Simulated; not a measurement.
## InSe: 6 runs along one coordinate

System: InSe (C2, 4 atoms in the cell).
Method: DFT PBE, scalar-relativistic, plane waves, PAW, PAW set soft_1, no spin polarisation.

The 6 runs differ only in the geometry, by a strain of the cell at fixed fractional positions. Against run 4, the strain is εxx = −0.45 η, εxz = −0.49 η, εyy = −0.59 η and εzz = η. The structure derives from an entry of the Crystallography Open Database.

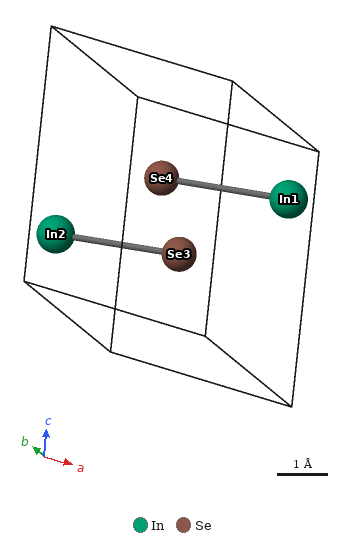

Figure 1. The structure of run 4 (ball-and-stick view of the reduced cell, seen slightly off an axis; atoms are numbered from 1 in the order of the input). An atom can appear more than once, as a periodic image.

### Input of run 4
```yaml
crystal:
  lattice:
    - [5.6932864856, -2.0383523604, -0.1892107327]
    - [5.6932864856, 2.0383523604, -0.1892107327]
    - [-1.7010794645, 0.0, 5.5875955855]
  atoms:
    - { symbol: In, position: [0.8838990171, 0.8919028941, 0.0533034054] }
    - { symbol: In, position: [0.1080971059, 0.1161009829, 0.9466965946] }
    - { symbol: Se, position: [0.6721477865, 0.6605107405, 0.6952062322] }
    - { symbol: Se, position: [0.3394892595, 0.3278522135, 0.3047937678] }
basis:
  ecutwfc: 420
kpoints:
  mp_grid: { grid: [8, 8, 6] }
hamiltonian:
  xc: pbe
  pseudopotentials: { kind: paw, paw: { folder: soft_1 } }
scf:
  occupations: { method: gaussian, width: 0.05 }
output:
  forces: true
  stress: true
  eigenvalues: true
```

Command:
```bash
dft run input.yaml --threads 2 --pin off --max-ram 4096MiB --backend cpu --events-out ev --progress --plain --runs-dir out
```

Run 2 differs from it as follows:
```diff
-    - [5.6932864856, -2.0383523604, -0.1892107327]
-    - [5.6932864856, 2.0383523604, -0.1892107327]
-    - [-1.7010794645, 0.0, 5.5875955855]
+    - [5.8392919807, -2.110535628, -0.0132525201]
+    - [5.8392919807, 2.110535628, -0.0132525201]
+    - [-1.5847151896, 0.0, 5.2053697564]
```

### Results, with one run withheld

```tsv
run	strain parameter η (%)	free energy per atom, from the lowest run given (meV)	pressure (GPa)	gap on the mesh (eV)
1	−7.9438	11.72	−0.51	0.84
2	−5.9600	?	?	?
3	−3.9677	0.27	−0.15	1.00
4	0.0000	0.00	0.22	1.15
5	1.9923	4.88	0.41	1.22
6	3.9762	13.51	0.60	1.28
```

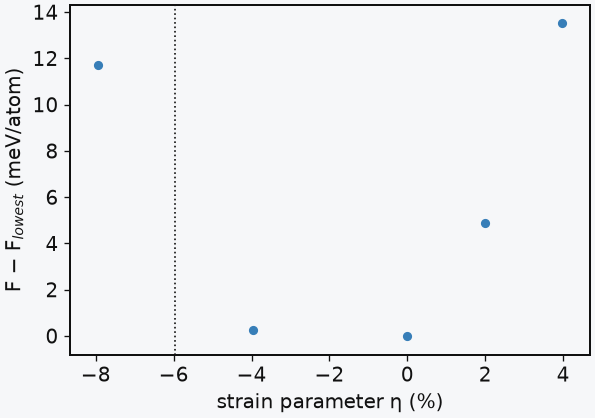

Figure 2. Free energy per atom of the runs given; the dotted line marks run 2.

Estimate the energy of run 2 from the others.

A cubic polynomial in the coordinate, fitted to the 5 runs given, misses them by under 0.01 meV per atom. With x = η + 1.1886, it reads F = −1.243 + 0.54596 x + 0.41162 x² + 0.006917 x³ (meV per atom). At run 2 it gives 4.77 meV per atom, and the run itself gives 4.76. The fit has its minimum at η = −1.8633 %. The gap on the mesh goes, without turning, from 0.84 eV in run 1 to 1.28 eV in run 6; run 2 has 0.92 eV. These are gaps of this functional on this mesh, which can miss the band edges; they aren't the measured gap.

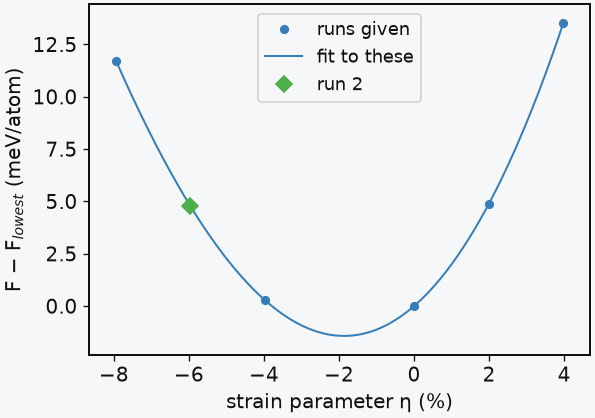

Figure 3. The fit and the withheld run.

### Output, shortened to warnings, some set-up lines, iterations and results (run 2)
```
Basis set: ecut = 420 eV, 2503 PW (Γ), exchange–correlation on 90×90×80 points (8 copies of the dense FFT grid, shifted against one another)
Symmetry: 2 space group operations
k-points: 114 of 384 (time reversal used)
Initial density: superposition of atomic densities (chi_scale 0.1, normalization cell, long waves kept (reshape's long-wave potential 0.04 eV rms))
[...]
SCF iter   1: F=—  HF=-22136.912383 eV  |F-HF|=—  |Δ(HF+E_count)|=         —  Δρ=3.80e-2  dr2=3.29e0  ethr=3.10e-3  ⟨swp⟩=6.7  Hψ=16657  notcnv=0
SCF iter   2: F=—  HF=-22136.053967 eV  |F-HF|=—  |Δ(HF+E_count)|=   8.58e-1  Δρ=1.57e-2  dr2=3.31e-1  ethr=3.10e-3  ⟨swp⟩=4.0  Hψ=8016  notcnv=0  defer=182
SCF iter   3: F=—  HF=-22135.944409 eV  |F-HF|=—  |Δ(HF+E_count)|=   1.10e-1  Δρ=6.44e-3  dr2=5.17e-2  ethr=5.71e-4  ⟨swp⟩=2.4  Hψ=7542  notcnv=0  defer=69
SCF iter   4: F=—  HF=-22135.935469 eV  |F-HF|=—  |Δ(HF+E_count)|=   8.94e-3  Δρ=1.32e-3  dr2=4.32e-3  ethr=8.91e-5  ⟨swp⟩=2.0  Hψ=7614  notcnv=0  defer=69
SCF iter   5: F=—  HF=-22135.936320 eV  |F-HF|=—  |Δ(HF+E_count)|=   8.51e-4  Δρ=5.99e-4  dr2=5.09e-4  ethr=7.45e-6  ⟨swp⟩=2.0  Hψ=7113  notcnv=0  defer=69
SCF iter   6: F=—  HF=-22135.937046 eV  |F-HF|=—  |Δ(HF+E_count)|=   7.26e-4  Δρ=1.50e-4  dr2=4.14e-5  ethr=8.78e-7  ⟨swp⟩=2.0  Hψ=4833  notcnv=0  defer=69
SCF iter   7: F=—  HF=-22135.937125 eV  |F-HF|=—  |Δ(HF+E_count)|=   7.92e-5  Δρ=3.95e-5  dr2=1.94e-6  ethr=7.13e-8  ⟨swp⟩=2.0  Hψ=6037  notcnv=0  defer=69
SCF iter   8: F=—  HF=-22135.937132 eV  |F-HF|=—  |Δ(HF+E_count)|=   7.09e-6  Δρ=7.19e-6  dr2=1.05e-7  ethr=3.35e-9  ⟨swp⟩=3.0  Hψ=6533  notcnv=0  defer=69
SCF iter   9: F=-22135.937133 eV  HF=-22135.937133 eV  |F-HF|=1.20e-8  |Δ(HF+E_count)|=   1.98e-7  Δρ=2.01e-6  dr2=5.96e-9  ethr=1.72e-10  ⟨swp⟩=8.7  Hψ=17775  notcnv=0
SCF 1 converged in 9 iterations: F = -22135.937133 eV  dr2 = 5.96e-9
SCF converged after 9 iterations
Free energy (F): -22135.937133 eV
Harris-Foulkes:  -22135.937133 eV  (|F-HF|=1.20e-8)
Internal energy: -22135.937133 eV  (E = F + TS)
E sigma→0 (E₀):  -22135.937133 eV
Fermi energy:    6.349428 eV
--- Per-component energies (eV) ---
  E_band       = -974.511677
  E_kinetic    = 655.102672
  E_local      = -8654.603459  (includes V_loc(G=0)·N_el)
  E_nonlocal   = -54.241013
  E_hartree    = 4183.653280
  E_xc         = -454.549284
  E_vxc        = -357.320697  (∫ρ·V_xc dr)
  E_paw        = -12678.840390  (= ΣΔE_a)
  E_vpaw       = -930.756137  (= ΣTr[D̂ρ^β])
  E_aug_tail   = -0.000478  (compensation charges beyond the density's cutoff)
  E_ewald      = -5132.458460
  E_smearing   = -0.000000  (= −TS)
  E_closure    = 0.000000  (closes the sum)
  Σ components = -22135.937133   (vs F -22135.937133, Δ=0.00e0)
--- Forces (eV/Å), atoms counted from 1 ---
  atom   1  In    -0.00235087    -0.17973196    -0.14286999
  atom   2  In     0.00235087    -0.17973196     0.14286999
  atom   3  Se     0.12552462     0.17973164    -0.11690256
  atom   4  Se    -0.12552462     0.17973164     0.11690256
  max |Σ_I F_I| component: 6.34e-7 eV/Å
--- Stress (GPa, compression-positive) ---
       -0.844503      -0.000000      -0.658114
       -0.000000      -0.350786       0.000000
       -0.658114       0.000000       0.216007
  P = ⅓ Tr σ = -0.3264 GPa (-3.264 kbar)
```

Timing: 6 timed runs behind this (PBE single point; inputs of 4 atoms) took 41 to 45 s of wall time each (median 42 s), on 2 threads of Arm Neoverse N1. The hosts were shared with other jobs. The program was a development build.
